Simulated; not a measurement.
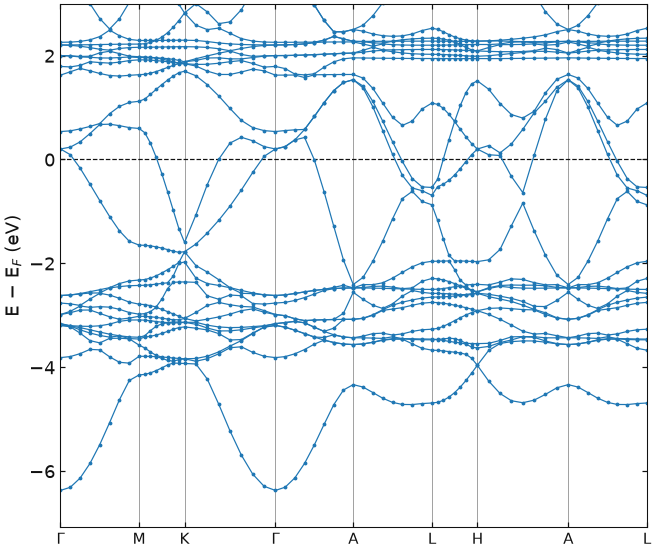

Band structure. Energies are counted from the Fermi level. The path runs straight from each named point to the next.

### Which system does the plot belong to?
A. LaCu2, space group P6/mmm, 3 atoms in the cell; PBE
B. Si2Mo, space group I4/mmm (No. 139), 3 atoms in the cell; r2SCAN
C. CrN, space group Fm-3m, 2 atoms in the cell; r2SCAN

A. A metal: 3 bands cross the Fermi level along this path. At Γ the nearest levels lie 2.62 eV below and 0.20 eV above the Fermi level. A hexagonal (primitive) lattice: the path Γ–M–K–Γ–A–L–H–A–L runs through the special points of its Brillouin zone.

Level of theory: DFT, PBE, all-electron PAW with datasets made for the crystal, scalar-relativistic, no spin polarisation, 11×11×11 k mesh, 300 eV cutoff, Fermi-Dirac smearing of 0.05 eV.

Cost: 3 timed runs behind this (inputs of 2 to 3 atoms) took 14 to 65 s of wall time each, on one thread (processor not recorded). The program was a development build.
